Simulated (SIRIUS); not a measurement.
Input

```
{
  "control": {
    "processing_unit": "cpu",
    "std_evp_solver_name": "lapack",
    "gen_evp_solver_name": "lapack",
    "verbosity": 2,
    "print_forces": true,
    "ortho_rf": true,
    "use_second_variation": true,
    "rmt_max": 3.0,
    "num_bands_to_print": 24,
    "save_wf": true
  },
  "parameters": {
    "electronic_structure_method": "full_potential_lapwlo",
    "xc_functionals": ["XC_GGA_X_PBE", "XC_GGA_C_PBE"],
    "core_relativity": "dirac",
    "valence_relativity": "koelling_harmon",
    "num_fv_states": 30,
    "smearing": "fermi_dirac",
    "smearing_width": 0.0018374661,
    "pw_cutoff": 20,
    "gk_cutoff": 3.57,
    "lmax_apw": 10,
    "lmax_rho": 8,
    "lmax_pot": 8,
    "num_mag_dims": 0,
    "auto_rmt": 0,
    "ngridk": [8, 8, 5],
    "shiftk": [0, 0, 0],
    "num_dft_iter": 80,
    "energy_tol": 1e-07,
    "density_tol": 1e-05,
    "use_symmetry": true
  },
  "settings": {"tol_ne": 1e-10},
  "iterative_solver": {"type": "exact"},
  "mixer": {"type": "anderson", "beta": 0.5, "max_history": 8},
  "unit_cell": {
    "lattice_vectors": [[7.6761153398, 0.0, 0.0], [-3.83805767, 6.6477108867, 0.0], [0.0, 0.0, 10.2217329064]],
    "atom_types": ["Ba", "Si"],
    "atom_files": {"Ba": "Ba.json", "Si": "Si.json"},
    "atoms": {
      "Ba": [[0.0, 0.0, 0.0]],
      "Si": [[0.3333333333, 0.6666666667, 0.43576415], [0.6666666667, 0.3333333333, 0.56423585]]
    }
  }
}
```

Run with:

```sh
OMP_NUM_THREADS=1 sirius.scf --input=sirius_start.json --output=start.json
OMP_NUM_THREADS=1 sirius.scf --input=sirius.json --output=output.json --task=1
OMP_NUM_THREADS=1 sirius.scf --input=sirius_bands.json --output=bands_out.json --task=2
```

Below, planes, directions and counts refer to the conventional cell (a = 4.06 Å, b = 4.06 Å, c = 5.41 Å, α = 90.00°, β = 90.00°, γ = 120.00°).

Space group P-3m1; a structure from a database of computed crystals, not necessarily the ambient phase.

All numbers below come from SIRIUS Kohn-Sham DFT of a periodic cell, PBE, all-electron FP-LAPW (SIRIUS).

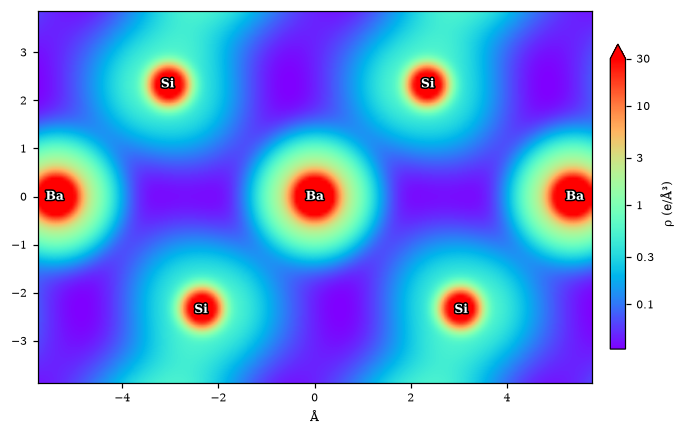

BaSi$_{2}$. Electron density on the (110) plane of the conventional cell.

The calculation treats all electrons.

**What does the map show?**

The section cuts through Ba and Si sites.
Ba–Si (3.33 Å): ρ at the midpoint is about 0.13 e/Å³.
Ba–Si (3.85 Å): ρ is about 0.07 e/Å³ halfway.
Between the atoms the lowest density in this plane is 0.04 e/Å³.

The PBE band structure behind this (3 atoms in its input) took 3.1 min on one thread of Arm Neoverse V1. The host was shared with other jobs, which can slow a run.
